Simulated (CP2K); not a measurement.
# Geometry relaxation of PtS2 (part 2 of 4)

The same run, continued: PtS2 (P-3m1, 3 atoms in the cell); DFT, PBE, Gaussian and plane waves, basis SZV-MOLOPT-SR-GTH, GTH potentials (CP2K 2026.2); 5×5×5 k-mesh. The structure derives from an entry of the Crystallography Open Database. The geometry comes from this level: r2scan-rvv10.

Geometry of the input (Å; fractional positions):
```
3.5526  0.0000  0.0000
-1.7763  3.0767  0.0000
-0.0000  0.0000  5.1228
Pt 0.0000  -0.0000  -0.0000
S  0.3333  0.6667  0.2393
S  0.6667  0.3333  0.7607
```

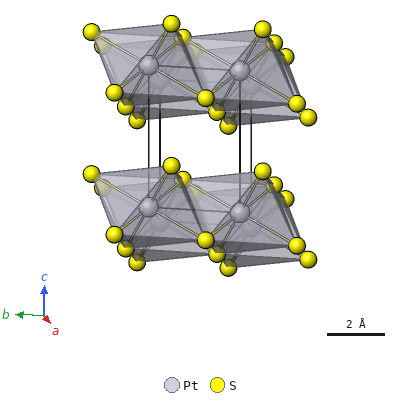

**Figure 1.** The input geometry (polyhedral view of the cell of the calculation, seen at an oblique angle; polyhedra are completed across the faces of the cell).

**What the program printed, continued**
```
 SPGR STRESS| Eigenvectors and eigenvalues of the symmetrized stress tensor [GPa]
 SPGR STRESS|                        1                   2                   3
 SPGR STRESS| Eigenvalues   1.52367267771E+01   1.95006643668E+01   1.95006643756E+01
 SPGR STRESS|      x           0.000000000000      0.000000000000      1.000000000000
 SPGR STRESS|      y           0.000000000000      1.000000000000      0.000000000000
 SPGR STRESS|      z           1.000000000000      0.000000000000      0.000000000000

 OPT| **************************************************************************
 OPT| Step number                                                              0
 OPT| Optimization method                                                   BFGS
 OPT| Total energy [hartree]                                     -140.1927454932
 OPT| Internal pressure [bar]                                  180793.5183982273
 OPT| Used time [s]                                                        4.310
 OPT| **************************************************************************
 OPT| Estimated peak process memory [MiB]                                    190

 --------------------------
 OPTIMIZATION STEP:      1
 --------------------------

 CELL| Volume [angstrom^3]:                                            56.840461
 CELL| Vector a [angstrom]:       3.572     0.000     0.000   |a| =     3.572366
 CELL| Vector b [angstrom]:      -1.776     3.099     0.000   |b| =     3.572384
 CELL| Vector c [angstrom]:       0.000    -0.000     5.134   |c| =     5.133528
 CELL| Angle (b,c), alpha [degree]:                                    90.000000
 CELL| Angle (a,c), beta  [degree]:                                    90.000000
 CELL| Angle (a,b), gamma [degree]:                                   119.817196
 CELL| Numerically orthorhombic:                                              NO
 CELL| Periodicity                                                           XYZ

 Extrapolation method: initial_guess

 Number of electrons:                                                         30
 Number of occupied orbitals:                                                 15
 Number of molecular orbitals:                                                18

 Number of orbital functions:                                                 18
 Number of independent orbital functions:                                     18

 SCF WAVEFUNCTION OPTIMIZATION

  ------------------------------------------------------------------------------
     1 Broy./Diag. 0.30E+00    0.3     0.53192888      -140.2526509372 -1.40E+02
     2 Broy./Diag. 0.30E+00    0.3     0.05119416      -140.7510780728 -4.98E-01
     3 Broy./Diag. 0.30E+00    0.3     0.02733594      -140.3777584545  3.73E-01
     4 Broy./Diag. 0.30E+00    0.3     0.01379058      -140.1965546115  1.81E-01
     5 Broy./Diag. 0.30E+00    0.3     0.00082261      -140.2026450286 -6.09E-03
     6 Broy./Diag. 0.30E+00    0.4     0.00087884      -140.2010655775  1.58E-03
     7 Broy./Diag. 0.30E+00    0.3     0.00007028      -140.1983220342  2.74E-03
     8 Broy./Diag. 0.30E+00    0.3     0.00010403      -140.1985050658 -1.83E-04
     9 Broy./Diag. 0.30E+00    0.3     0.00000203      -140.1983176382  1.87E-04
    10 Broy./Diag. 0.30E+00    0.3     0.00000659      -140.1983440750 -2.64E-05
    11 Broy./Diag. 0.30E+00    0.3     0.00000018      -140.1983465275 -2.45E-06

  *** SCF run converged in    11 steps ***

  Electronic density on regular grids:        -29.9999999961        0.0000000039
  Core density on regular grids:               29.9999999976       -0.0000000024
  Total charge density on r-space grids:        0.0000000015
  Total charge density g-space grids:           0.0000000015

  Overlap energy of the core charge distribution:               0.00000000041804
  Self energy of the core charge distribution:               -231.15653223070930
  Core Hamiltonian energy:                                     54.51367495662493
  Hartree energy:                                              53.15831973216699
  Exchange-correlation energy:                                -16.71380898597039
  Electronic entropic energy:                                  -0.00000000000047
  Fermi energy:                                                 0.39536488326710

  Total energy:                                              -140.19834652747019
  Total energy (extrapolated to T->0):                       -140.19834652746997

 ENERGY| Total FORCE_EVAL ( QS ) energy [hartree]           -140.198347582986258

 FORCES| Atomic forces [hartree/bohr]
 FORCES|   Atom     x               y               z               |f|
 FORCES|      1  1.15217260E-10 -3.69042414E-09  1.05992289E-08   1.12239101E-08
 FORCES|      2  4.50883541E-04 -2.62220158E-04  2.77243857E-02   2.77292917E-02
 FORCES|      3 -4.50883656E-04  2.62223848E-04 -2.77243963E-02   2.77293023E-02
 FORCES| Sum    -2.58246115E-14 -2.17805917E-14  5.93053384E-13
 FORCES| Total atomic force                                       5.94014832E-13

 STRESS| Analytical stress tensor [bar]
 STRESS|                        x                   y                   z
 STRESS|      x        1.51661735416E+05  -2.52159401922E+03   1.89697845361E+03
 STRESS|      y       -2.52159401922E+03   1.48760770314E+05  -1.10324422270E+03
 STRESS|      z        1.89697845361E+03  -1.10324422270E+03   1.18057954526E+05
 STRESS| 1/3 Trace                                             1.39493486752E+05
 STRESS| Determinant                                           2.66208286387E+15

 STRESS| Eigenvectors and eigenvalues of the analytical stress tensor [bar]
 STRESS|                        1                   2                   3
 STRESS| Eigenvalues   1.17921142005E+05   1.47302244305E+05   1.53257073947E+05
 STRESS|      x          -0.053773737648      0.500747273983      0.863921612612
 STRESS|      y           0.031307473974      0.865593517610     -0.499767650358
 STRESS|      z           0.998062236142     -0.000172828887      0.062223330974

 SPGR STRESS| Symmetrized stress tensor [GPa]
 SPGR STRESS|                        x                   y                   z
 SPGR STRESS|      x        1.49948293378E+01   4.79292252888E-02  -5.19178446946E-18
 SPGR STRESS|      y        4.79292252888E-02   1.50499697147E+01  -9.86439051875E-18
 SPGR STRESS|      z       -5.19178446946E-18  -9.86439051875E-18   1.18057954526E+01
 SPGR STRESS| 1/3 Trace                                             1.39501981684E+01
 SPGR STRESS| Determinant                                           2.66420713285E+03

 SPGR STRESS| Eigenvectors and eigenvalues of the symmetrized stress tensor [GPa]
 SPGR STRESS|                        1                   2                   3
 SPGR STRESS| Eigenvalues   1.18057954526E+01   1.49671064351E+01   1.50776926174E+01
 SPGR STRESS|      x           0.000000000000      0.865626665449      0.500689999964
 SPGR STRESS|      y           0.000000000000     -0.500689999964      0.865626665449
 SPGR STRESS|      z           1.000000000000      0.000000000000     -0.000000000000

 OPT| **************************************************************************
 OPT| Step number                                                              1
 OPT| Optimization method                                                   BFGS
 OPT| Total energy [hartree]                                     -140.1983475830
 OPT| Internal pressure [bar]                                  139501.9816837071
 OPT| Effective energy change [hartree]                            -0.0056020898
 OPT| Predicted energy change [hartree]                            -0.0031790996
 OPT| Scaling factor                                                0.0000000000
 OPT| Step size                                                     0.0430773331
 OPT| Trust radius                                                  0.4724315332
 OPT| Decrease in energy                                                     YES
 OPT| Used time [s]                                                        4.386
 OPT|
 OPT| Maximum step size                                             0.0430773331
 OPT| Convergence limit for maximum step size                       0.0030000000
 OPT| Maximum step size is converged                                          NO
 OPT|
 OPT| RMS step size                                                 0.0205883449
 OPT| Convergence limit for RMS step size                           0.0015000000
 OPT| RMS step size is converged                                              NO
 OPT|
 OPT| Maximum gradient                                              0.0335002137
 OPT| Convergence limit for maximum gradient                        0.0003000000
 OPT| Maximum gradient is converged                                           NO
 OPT|
 OPT| RMS gradient                                                  0.0158042166
 OPT| Convergence limit for RMS gradient                            0.0003000000
 OPT| RMS gradient is converged                                               NO
 OPT|
 OPT| Pressure deviation [bar]                                 139501.9816837071
 OPT| Pressure tolerance [bar]                                    300.0000000000
 OPT| Pressure is converged                                                   NO
 OPT| **************************************************************************
 OPT| Estimated peak process memory after this step [MiB]                    193

 --------------------------
 OPTIMIZATION STEP:      2
 --------------------------

 CELL| Volume [angstrom^3]:                                            59.735478
 CELL| Vector a [angstrom]:       3.638     0.000     0.000   |a| =     3.638465
 CELL| Vector b [angstrom]:      -1.776     3.176     0.000   |b| =     3.638684
 CELL| Vector c [angstrom]:      -0.000     0.000     5.170   |c| =     5.169676
 CELL| Angle (b,c), alpha [degree]:                                    90.000000
 CELL| Angle (a,c), beta  [degree]:                                    90.000000
 CELL| Angle (a,b), gamma [degree]:                                   119.216275
 CELL| Numerically orthorhombic:                                              NO
 CELL| Periodicity                                                           XYZ

 Extrapolation method: initial_guess

 Number of electrons:                                                         30
 Number of occupied orbitals:                                                 15
 Number of molecular orbitals:                                                18

 Number of orbital functions:                                                 18
 Number of independent orbital functions:                                     18

 SCF WAVEFUNCTION OPTIMIZATION

  ------------------------------------------------------------------------------
     1 NoMix/Diag. 0.30E+00    0.3     0.52572390      -140.1573931029 -1.40E+02
     2 Broy./Diag. 0.30E+00    0.4     0.04115634      -140.7332776866 -5.76E-01
     3 Broy./Diag. 0.30E+00    0.4     0.02260683      -140.3840916317  3.49E-01
     4 Broy./Diag. 0.30E+00    0.4     0.01143769      -140.2161757465  1.68E-01
     5 Broy./Diag. 0.30E+00    0.4     0.00048692      -140.2168094796 -6.34E-04
     6 Broy./Diag. 0.30E+00    0.4     0.00064150      -140.2086793500  8.13E-03
     7 Broy./Diag. 0.30E+00    0.4     0.00007217      -140.2071089738  1.57E-03
     8 Broy./Diag. 0.30E+00    0.4     0.00011571      -140.2075828869 -4.74E-04
     9 Broy./Diag. 0.30E+00    0.4     0.00000351      -140.2074422572  1.41E-04
    10 Broy./Diag. 0.30E+00    0.4     0.00000682      -140.2075310442 -8.88E-05
    11 Broy./Diag. 0.30E+00    0.4     0.00000020      -140.2075395776 -8.53E-06

  *** SCF run converged in    11 steps ***

  Electronic density on regular grids:        -29.9999999972        0.0000000028
  Core density on regular grids:               29.9999999976       -0.0000000024
  Total charge density on r-space grids:        0.0000000004
  Total charge density g-space grids:           0.0000000004

  Overlap energy of the core charge distribution:               0.00000000008471
  Self energy of the core charge distribution:               -231.15653223070930
  Core Hamiltonian energy:                                     54.32468522418908
  Hartree energy:                                              53.27137491025776
  Exchange-correlation energy:                                -16.64706748122812
  Electronic entropic energy:                                  -0.00000000019756
  Fermi energy:                                                 0.36411642105681

  Total energy:                                              -140.20753957760343
  Total energy (extrapolated to T->0):                       -140.20753957750463

 ENERGY| Total FORCE_EVAL ( QS ) energy [hartree]           -140.207544870493706

 FORCES| Atomic forces [hartree/bohr]
 FORCES|   Atom     x               y               z               |f|
 FORCES|      1  6.45060779E-12 -3.76281634E-12  8.33334256E-10   8.33367717E-10
 FORCES|      2  1.05228907E-03 -6.22829269E-04  4.00529164E-03   4.18779055E-03
 FORCES|      3 -1.05228908E-03  6.22829273E-04 -4.00529248E-03   4.18779135E-03
 FORCES| Sum    -1.95394916E-14  6.28873039E-14  9.26689281E-14
 FORCES| Total atomic force                                       1.13684365E-13

 STRESS| Analytical stress tensor [bar]
 STRESS|                        x                   y                   z
 STRESS|      x        4.03545211523E+04  -8.29704835491E+03   5.06960141520E+03
 STRESS|      y       -8.29704835491E+03   3.09799593361E+04  -3.00103080860E+03
 STRESS|      z        5.06960141520E+03  -3.00103080860E+03   2.34998626923E+04
 STRESS| 1/3 Trace                                             3.16114477269E+04
 STRESS| Determinant                                           2.68541487107E+13

 STRESS| Eigenvectors and eigenvalues of the analytical stress tensor [bar]
 STRESS|                        1                   2                   3
 STRESS| Eigenvalues   2.20031882275E+04   2.61380277193E+04   4.66931272338E+04
 STRESS|      x          -0.208290421087      0.506220611084      0.836872626746
 STRESS|      y           0.131491265469      0.862364983396     -0.488913778204
 STRESS|      z           0.969187880438     -0.008205383989      0.246185954280

 SPGR STRESS| Symmetrized stress tensor [GPa]
 SPGR STRESS|                        x                   y                   z
 SPGR STRESS|      x        3.55487508600E+00   4.90692807744E-02  -1.26713216516E-17
 SPGR STRESS|      y        4.90692807744E-02   3.61032989763E+00   1.28376406643E-17
 SPGR STRESS|      z       -1.26713216516E-17   1.28376406643E-17   2.34998626923E+00
 SPGR STRESS| 1/3 Trace                                             3.17173041762E+00
 SPGR STRESS| Determinant                                           3.01547042345E+01

 SPGR STRESS| Eigenvectors and eigenvalues of the symmetrized stress tensor [GPa]
 SPGR STRESS|                        1                   2                   3
 SPGR STRESS| Eigenvalues   2.34998626923E+00   3.52624112785E+00   3.63896385579E+00
 SPGR STRESS|      x           0.000000000000      0.863700665498      0.504005119437
 SPGR STRESS|      y          -0.000000000000     -0.504005119437      0.863700665498
 SPGR STRESS|      z           1.000000000000     -0.000000000000      0.000000000000

 OPT| **************************************************************************
 OPT| Step number                                                              2
 OPT| Optimization method                                                   BFGS
 OPT| Total energy [hartree]                                     -140.2075448705
 OPT| Internal pressure [bar]                                   31717.3041762131
 OPT| Effective energy change [hartree]                            -0.0091972875
 OPT| Predicted energy change [hartree]                            -0.0080654613
 OPT| Scaling factor                                                0.0000000000
 OPT| Step size                                                     0.1442329141
 OPT| Trust radius                                                  0.4724315332
 OPT| Decrease in energy                                                     YES
 OPT| Used time [s]                                                        4.526
 OPT|
 OPT| Maximum step size                                             0.1442329141
 OPT| Convergence limit for maximum step size                       0.0030000000
 OPT| Maximum step size is converged                                          NO
 OPT|
 OPT| RMS step size                                                 0.0680448050
 OPT| Convergence limit for RMS step size                           0.0015000000
 OPT| RMS step size is converged                                              NO
 OPT|
 OPT| Maximum gradient                                              0.0082426822
 OPT| Convergence limit for maximum gradient                        0.0003000000
 OPT| Maximum gradient is converged                                           NO
 OPT|
 OPT| RMS gradient                                                  0.0032790658
 OPT| Convergence limit for RMS gradient                            0.0003000000
 OPT| RMS gradient is converged                                               NO
 OPT|
 OPT| Pressure deviation [bar]
[...]
                                               0.0088599268
 OPT| Convergence limit for RMS step size                           0.0015000000
 OPT| RMS step size is converged                                              NO
 OPT|
 OPT| Maximum gradient                                              0.0006394832
 OPT| Convergence limit for maximum gradient                        0.0003000000
 OPT| Maximum gradient is converged                                           NO
 OPT|
 OPT| RMS gradient                                                  0.0002490683
 OPT| Convergence limit for RMS gradient                            0.0003000000
 OPT| RMS gradient is converged                                              YES
 OPT|
 OPT| Pressure deviation [bar]                                   2652.1118040717
 OPT| Pressure tolerance [bar]                                    300.0000000000
 OPT| Pressure is converged                                                   NO
 OPT| **************************************************************************
 OPT| Estimated peak process memory after this step [MiB]                    208

 --------------------------
 OPTIMIZATION STEP:     16
 --------------------------
```

Run time: the PBE relaxation behind this (3 atoms in its input) took 88 s of wall time on 2 threads of Arm Neoverse N1. The command was `cp2k.psmp -i run.inp`. The host was shared, so the time is rough.
